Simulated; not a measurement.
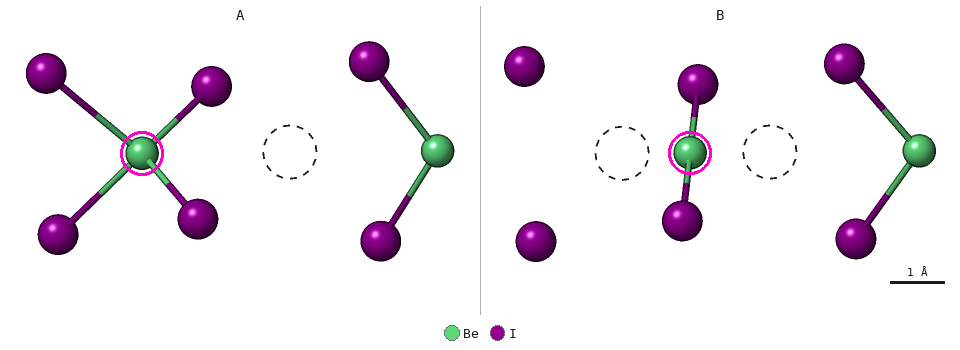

A vacancy jump of beryllium in BeI2 (Ibam phase), in a cell of charge −2 (on a uniform background) with 23 atoms, whose images lie 8.4 Å apart. One frame is the relaxed vacancy; in the other the neighbouring Be atom (ringed) was set half-way along its jump of 2.98 Å and all atoms were relaxed in the symmetry of that start. Dashed circles mark empty sites. The picture is a ball-and-stick view of the slice 3.8 Å thick through the jump, out to 4.3 Å from its middle, seen across the jump.

Computed with an electronic-structure code, DFT PBE+D3(BJ), scalar-relativistic, plane waves, PAW. Settings: plane-wave cutoff 420 eV; k-point mesh 2 × 2 × 2; occupations gaussian; smearing width 0.05 eV; no spin polarisation; atoms relaxed in a fixed cell; force threshold 0.02 eV/Å.

### Which frame is the half-way one, and how far apart are the two in energy?

Frame B is the half-way start after relaxation. It lies 0.69 eV above the relaxed vacancy. The atom stays half-way, on the straight line. The symmetry of the start was kept and can hold it there, so for a path with one hump at the middle this is the barrier or an upper bound to it. There it has 2 I as nearest neighbours, the closest at 2.19 Å. The gap on the mesh is 2.71 eV with the relaxed vacancy and 3.05 eV half-way.

Limits of the set-up: the periodic images lie only 8.4 Å apart, so the values are limited by the cell's size; the cell is charged, on a uniform background, and energies carry no finite-size correction.

Of two of the runs behind this (PBE+D3(BJ) relaxation; inputs of 23 atoms), the shorter took 58 s of wall time and the longer 69 s, on 4 threads of Intel Xeon Platinum 8375C (Ice Lake). Launch command: `dft run input.yaml --threads 4 --pin off --max-ram 9216MiB --backend cpu --events-out ev --progress --plain --runs-dir out`. The hosts were shared, and the program was a development build.
